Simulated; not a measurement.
# MgO2 (R-3m): equation of state

How stiff is MgO2 in PBEsol, and what volume does it want? The cell is scaled to several volumes.

Everything below comes from runs of the program. Logs are shortened: lines on timing, memory, paths and dates and some standing lists are left out, and cuts for length are marked.

### Step 1. The structure

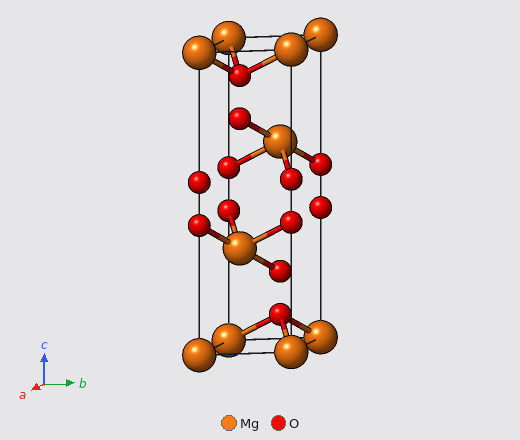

The structure, seen slightly off an axis (magnesium orange, oxygen red).

The cell comes from a database or a generator and needn't be the stable form of this composition.

### Step 2. Single point, PBEsol, 9.77 Å³/atom (volume scaled by 0.94)

File input.yaml:

```yaml
crystal:
  lattice:
    - [1.5720015991, 0.9075955464, 3.42265317]
    - [-1.5720015991, 0.9075955464, 3.42265317]
    - [0.0, -1.8151910928, 3.42265317]
  atoms:
    - { symbol: Mg, position: [0.0, 0.0, 0.0] }
    - { symbol: O, position: [0.571214, 0.571214, 0.571214] }
    - { symbol: O, position: [0.428786, 0.428786, 0.428786] }
hamiltonian:
  xc: pbesol
  pseudopotentials: { kind: paw }
kpoints:
  mp_grid: { grid: [10, 10, 10] }
scf:
  occupations: { method: fermi_dirac, width: 0.05 }
output:
  forces: true
  stress: true
  eigenvalues: true
```

Potentials or basis: built-in PAW.

Command:

```console
dft run input.yaml --threads 2 --pin off --max-ram 5632MiB --backend cpu --events-out ev --progress --plain --runs-dir out
```

Standard output:

```text
Warning: RAYON_NUM_THREADS=2 ignored (pool sized by the plan → 2); use --threads N
Engine: dft, x86_64-unknown-linux-gnu
Pseudopotentials: kind: paw
Pseudopotential: Mg, paw, valence charge 10, recommended cutoff 420 eV (normal), Mg.paw
Pseudopotential: O, paw, valence charge 6, recommended cutoff 420 eV (normal), O.paw
Functional definition: PBEsol
  exchange = pbesol_x
  correlation = pbesol_c
Crystal: 3 atoms, lattice volume = 29.299 Å³
Basis set: ecut = 420 eV, 563 PW (Γ), exchange–correlation on 54×54×54 points (8 copies of the dense FFT grid, shifted against one another)
Bands: 15, of which v1, the nominal top of the filled ones, is band 11 counted from 1 (10 counted from 0)
Symmetry: 12 space group operations
Space group: R-3m (ITA 166), of the structure as read, at distance tolerance 3.1e-5 Å
k-points: 116 of 1000
Non-local potential: Mg, projectors of the file, l = 0: 3, l = 1: 2, l = 2: 1
Non-local potential: O, projectors of the file, l = 0: 2, l = 1: 2, l = 2: 1
PAW form: soft (Blöchl's): semilocal exchange-correlation on the pseudo side does not see the compensation charge
PAW frozen core: Mg, regenerated for the run's functional, and the local potential with it (the file was generated under x = pbe(κ = 0.804, μ = 0.2195149727645171), c = pbe(β = 0.06672455060314922))
PAW frozen core: O, regenerated for the run's functional, and the local potential with it (the file was generated under x = pbe(κ = 0.804, μ = 0.2195149727645171), c = pbe(β = 0.06672455060314922))
PAW one-centre angular grid: Mg, 110 points (default); XC on 64 Gauss nodes
PAW one-centre angular grid: O, 110 points (default); XC on 64 Gauss nodes
Initial density: superposition of atomic densities (neutral atoms: chi_scale 0, normalization atom), corrected by the library's trained network
Initial wavefunctions: pseudopotential atomic-orbital guess
Functional: x = pbesol(κ = 0.804, μ = 0.12345679012345678), c = pbesol(β = 0.046)
SCF iter   1: F=—  HF=-3033.666843 eV  |F-HF|=—  |Δ(HF+E_count)|=         —  Δρ=1.40e-2  dr2=4.96e-2  ethr=1.77e-3  ⟨swp⟩=5.2  Hψ=9287  notcnv=0
preconditioner: auto → none  [insulator: Δε(μ)=2.617 eV  Ē_g=16.707 eV  σ=0.050 eV  W_gap=1.00  n_scr=8 (ndim 8)  ℏωp=25.7 eV  f_vac=0.033  D(μ)=0.00/eV (n_scr^D=0)  ε∞_Penn≈3.4]
SCF iter   2: F=—  HF=-3033.652760 eV  |F-HF|=—  |Δ(HF+E_count)|=   1.41e-2  Δρ=5.06e-3  dr2=3.76e-3  ethr=2.25e-4  ⟨swp⟩=2.0  Hψ=3707  notcnv=0
SCF iter   3: F=—  HF=-3033.651635 eV  |F-HF|=—  |Δ(HF+E_count)|=   1.12e-3  Δρ=1.43e-3  dr2=1.72e-4  ethr=1.71e-5  ⟨swp⟩=2.0  Hψ=2755  notcnv=0
SCF iter   4: F=—  HF=-3033.651756 eV  |F-HF|=—  |Δ(HF+E_count)|=   1.21e-4  Δρ=2.04e-4  dr2=3.54e-6  ethr=7.81e-7  ⟨swp⟩=2.2  Hψ=2792  notcnv=0
SCF iter   5: F=—  HF=-3033.651773 eV  |F-HF|=—  |Δ(HF+E_count)|=   1.76e-5  Δρ=1.83e-5  dr2=3.83e-8  ethr=1.61e-8  ⟨swp⟩=2.5  Hψ=2837  notcnv=0
SCF iter   6: F=-3033.651773 eV  HF=-3033.651773 eV  |F-HF|=1.05e-9  |Δ(HF+E_count)|=   1.08e-8  Δρ=4.32e-6  dr2=3.49e-9  ethr=1.74e-10  ⟨swp⟩=2.2  Hψ=6509  notcnv=0
SCF 1 converged in 6 iterations: F = -3033.651773 eV  dr2 = 3.49e-9
SCF converged after 6 iterations
Free energy (F): -3033.651773 eV
Harris-Foulkes:  -3033.651773 eV  (|F-HF|=1.05e-9)
Internal energy: -3033.651773 eV  (E = F + TS)
E sigma→0 (E₀):  -3033.651773 eV
Fermi energy:    8.482495 eV
--- Per-component energies (eV) ---
  E_band       = -339.599728
  E_kinetic    = 427.538034
  E_local      = -2096.918538  (includes V_loc(G=0)·N_el)
  E_nonlocal   = 192.952726
  E_hartree    = 729.104926
  E_xc         = -175.125572
  E_vxc        = -225.166835  (∫ρ·V_xc dr)
  E_paw        = -584.834125  (= ΣΔE_a)
  E_vpaw       = -96.220001  (= ΣTr[D̂ρ^β])
  E_aug_tail   = 0.004936  (compensation charges beyond the density's cutoff)
  E_ewald      = -1526.503597
  E_core_change = 0.129438  (= ΣΔE_core)
  E_smearing   = -0.000000  (= −TS)
  E_closure    = -0.000000  (closes the sum)
  Σ components = -3033.651773   (vs F -3033.651773, Δ=0.00e0)
--- Forces (eV/Å), atoms counted from 1 ---
  atom   1  Mg     0.00000000     0.00000000    -0.00000000
  atom   2  O      0.00000000     0.00000000    -0.00569555
  atom   3  O      0.00000000    -0.00000000     0.00569555
  max |Σ_I F_I| component: 4.63e-18 eV/Å
--- Stress (GPa, compression-positive) ---
        2.972105       0.000000       0.000000
        0.000000       2.972105      -0.000000
        0.000000      -0.000000       4.966632
  P = ⅓ Tr σ = 3.6369 GPa (36.369 kbar)
--- Band table (eV; the first three rows and the last of 116) ---
  k-point 0: bands = ["-65.8587", "-32.8242", "-32.7907", "-32.7907", "-14.7182", "-7.3733", "-1.0442", "3.5277", "3.5277", "6.2095", "6.2095", "11.8053", "12.2399", "19.6136", "21.4249"]
  k-point 1: bands = ["-65.8584", "-32.8236", "-32.7951", "-32.7916", "-14.6658", "-7.4090", "-0.9637", "3.2258", "3.4889", "6.1341", "6.1635", "12.0129", "12.4345", "19.6328", "21.0665"]
  k-point 2: bands = ["-65.8576", "-32.8222", "-32.8066", "-32.7939", "-14.5253", "-7.5020", "-0.7503", "2.5042", "3.3903", "5.9837", "6.0452", "12.0502", "13.3425", "19.4585", "19.9213"]
  k-point 115: bands = ["-65.8585", "-32.8301", "-32.7908", "-32.7908", "-14.1654", "-9.2572", "1.9606", "2.9577", "2.9577", "7.1094", "7.1094", "9.7285", "11.9882", "17.0083", "21.5539"]
```

It took 1.3 s on 2 threads of AMD EPYC 7R13 (Zen 3), shared host; peak memory 0.38 GiB.

Results:

* Free energy: -3033.6518 eV
* Pressure: 3.6 GPa
* Largest force: 0.006 eV/Å
* Band gap on the k mesh: 2.62 eV, direct

Caveat: the pressure holds a Pulay correction of +0.9 GPa for the finite cutoff.

### Step 3. Single point, PBEsol, 9.97 Å³/atom (volume scaled by 0.96)

Changes to input.yaml since step 2:

```diff
@@ -2,5 +2,5 @@
   lattice:
-    - [1.5720015991, 0.9075955464, 3.42265317]
-    - [-1.5720015991, 0.9075955464, 3.42265317]
-    - [0.0, -1.8151910928, 3.42265317]
+    - [1.5830723976, 0.9139872749, 3.4467571555]
+    - [-1.5830723976, 0.9139872749, 3.4467571555]
+    - [0.0, -1.8279745499, 3.4467571555]
   atoms:
```

Potentials or basis: built-in PAW.

Command:

```console
dft run input.yaml --threads 2 --pin off --max-ram 5632MiB --backend cpu --events-out ev --progress --plain --runs-dir out
```

It took 1.4 s on 2 threads of AMD EPYC 7R13 (Zen 3), shared host; peak memory 0.38 GiB.

It converged, with:

```
Free energy            : -3033.6597 eV
Pressure               : 0.5 GPa
Largest force          : 0.113 eV/Å
Band gap on the k mesh : 2.48 eV, direct
```

Caveat: the pressure holds a Pulay correction of +0.9 GPa for the finite cutoff.

### Step 4. Single point, PBEsol, 10.18 Å³/atom (volume scaled by 0.98)

Changes to input.yaml since step 3:

```diff
@@ -2,5 +2,5 @@
   lattice:
-    - [1.5830723976, 0.9139872749, 3.4467571555]
-    - [-1.5830723976, 0.9139872749, 3.4467571555]
-    - [0.0, -1.8279745499, 3.4467571555]
+    - [1.5939904833, 0.9202908347, 3.4705286457]
+    - [-1.5939904833, 0.9202908347, 3.4705286457]
+    - [0.0, -1.8405816693, 3.4705286457]
   atoms:
@@ -20 +20,5 @@
   eigenvalues: true
+  write_density: true
+  write_potential: true
+  elf: true
+  volumetric_format: npy
```

Command:

```console
dft run input.yaml --threads 2 --pin off --max-ram 5632MiB --backend cpu --events-out ev --progress --plain --runs-dir out
```

Run time: 2.1 s. Hardware: 2 threads of AMD EPYC 7R13 (Zen 3), shared host; peak memory 0.38 GiB.

The run converged. Its results:

| Quantity | Value |
| --- | --- |
| Free energy | -3033.6561 eV |
| Pressure | -2.3 GPa |
| Largest force | 0.212 eV/Å |
| Band gap on the k mesh | 2.36 eV, direct |

Caveat: the pressure holds a Pulay correction of +0.9 GPa for the finite cutoff.

### Step 5. Single point, PBEsol, 10.39 Å³/atom

Changes to input.yaml since step 4:

```diff
@@ -2,5 +2,5 @@
   lattice:
-    - [1.5939904833, 0.9202908347, 3.4705286457]
-    - [-1.5939904833, 0.9202908347, 3.4705286457]
-    - [0.0, -1.8405816693, 3.4705286457]
+    - [1.604761016, 0.9265092046, 3.4939788749]
+    - [-1.604761016, 0.9265092046, 3.4939788749]
+    - [0.0, -1.8530184092, 3.4939788749]
   atoms:
```

Command:

```console
dft run input.yaml --threads 2 --pin off --max-ram 5632MiB --backend cpu --events-out ev --progress --plain --runs-dir out
```

Run time: 1.6 s. Hardware: 2 threads of AMD EPYC 7R13 (Zen 3), shared host; peak memory 0.39 GiB.

The run converged. Its results:

```yaml
Free_energy: -3033.6422 eV
Pressure: -4.8 GPa
Largest_force: 0.304 eV/Å
Band_gap_on_the_k_mesh: 2.23 eV, direct
```

Caveat: the pressure holds a Pulay correction of +0.9 GPa for the finite cutoff.

### Step 6. Single point, PBEsol, 10.60 Å³/atom (volume scaled by 1.02)

Changes to input.yaml since step 5:

```diff
@@ -2,5 +2,5 @@
   lattice:
-    - [1.604761016, 0.9265092046, 3.4939788749]
-    - [-1.604761016, 0.9265092046, 3.4939788749]
-    - [0.0, -1.8530184092, 3.4939788749]
+    - [1.6153888821, 0.932645206, 3.5171184822]
+    - [-1.6153888821, 0.932645206, 3.5171184822]
+    - [0.0, -1.8652904119, 3.5171184822]
   atoms:
@@ -20,5 +20 @@
   eigenvalues: true
-  write_density: true
-  write_potential: true
-  elf: true
-  volumetric_format: npy
```

Potentials or basis: built-in PAW.

Command:

```console
dft run input.yaml --threads 2 --pin off --max-ram 5632MiB --backend cpu --events-out ev --progress --plain --runs-dir out
```

Wall time 1.3 s (2 threads of AMD EPYC 7R13 (Zen 3), shared host); peak memory 0.38 GiB.

It converged, with:

| Property | Result |
| --- | --- |
| Free energy | -3033.6189 eV |
| Pressure | -7.1 GPa |
| Largest force | 0.389 eV/Å |
| Band gap on the k mesh | 2.11 eV, direct |

Caveat: the pressure holds a Pulay correction of +0.8 GPa for the finite cutoff.

### Step 7. Single point, PBEsol, 10.81 Å³/atom (volume scaled by 1.04)

Changes to input.yaml since step 6:

```diff
@@ -2,5 +2,5 @@
   lattice:
-    - [1.6153888821, 0.932645206, 3.5171184822]
-    - [-1.6153888821, 0.932645206, 3.5171184822]
-    - [0.0, -1.8652904119, 3.5171184822]
+    - [1.6258787142, 0.9387015134, 3.5399575539]
+    - [-1.6258787142, 0.9387015134, 3.5399575539]
+    - [0.0, -1.8774030267, 3.5399575539]
   atoms:
```

Command:

```console
dft run input.yaml --threads 2 --pin off --max-ram 5632MiB --backend cpu --events-out ev --progress --plain --runs-dir out
```

Wall time 1.4 s (2 threads of AMD EPYC 7R13 (Zen 3), shared host); peak memory 0.38 GiB.

It converged, with:

| Property | Result |
| --- | --- |
| Free energy | -3033.5872 eV |
| Pressure | -9.1 GPa |
| Largest force | 0.469 eV/Å |
| Band gap on the k mesh | 2.00 eV, direct |

Caveat: the pressure holds a Pulay correction of +0.8 GPa for the finite cutoff.

### Step 8. Single point, PBEsol, 11.01 Å³/atom (volume scaled by 1.06)

Changes to input.yaml since step 7:

```diff
@@ -2,5 +2,5 @@
   lattice:
-    - [1.6258787142, 0.9387015134, 3.5399575539]
-    - [-1.6258787142, 0.9387015134, 3.5399575539]
-    - [0.0, -1.8774030267, 3.5399575539]
+    - [1.6362349088, 0.9446806651, 3.5625056621]
+    - [-1.6362349088, 0.9446806651, 3.5625056621]
+    - [0.0, -1.8893613302, 3.5625056621]
   atoms:
@@ -20 +20,5 @@
   eigenvalues: true
+  write_density: true
+  write_potential: true
+  elf: true
+  volumetric_format: npy
```

Command:

```console
dft run input.yaml --threads 2 --pin off --max-ram 5632MiB --backend cpu --events-out ev --progress --plain --runs-dir out
```

Run time: 1.8 s. Hardware: 2 threads of AMD EPYC 7R13 (Zen 3), shared host; peak memory 0.39 GiB.

The run converged. Its results:

```yaml
Free_energy: -3033.5481 eV
Pressure: -11.0 GPa
Largest_force: 0.542 eV/Å
Band_gap_on_the_k_mesh: 1.90 eV, direct
```

Caveat: the pressure holds a Pulay correction of +0.8 GPa for the finite cutoff.

### Step 9. Equation of state, PBEsol

Potentials or basis: built-in PAW.

This step only gathers the single runs of the series.

What came out:

```yaml
Equilibrium_volume: 10.01 Å³/atom
Bulk_modulus_at_fixed_shape_and_positions: 140 GPa
Pressure_derivative_of_the_bulk_modulus: 4.2
```

Energy against volume, from the lowest point:
| volume (Å³/atom) | energy (meV/atom) |
| --- | --- |
| 9.766 | 2.64 |
| 9.974 | 0.00 |
| 10.182 | 1.21 |
| 10.390 | 5.85 |
| 10.598 | 13.62 |
| 10.805 | 24.16 |
| 11.013 | 37.21 |

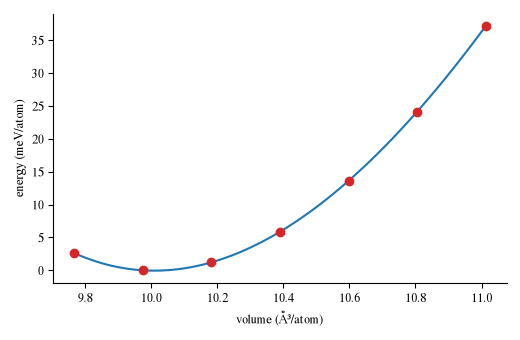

Energy against volume with the fitted curve.

Caveat: the cell was scaled at fixed shape and fractional positions, which overstates the stiffness of a crystal with free parameters, most of all of layers and chains.
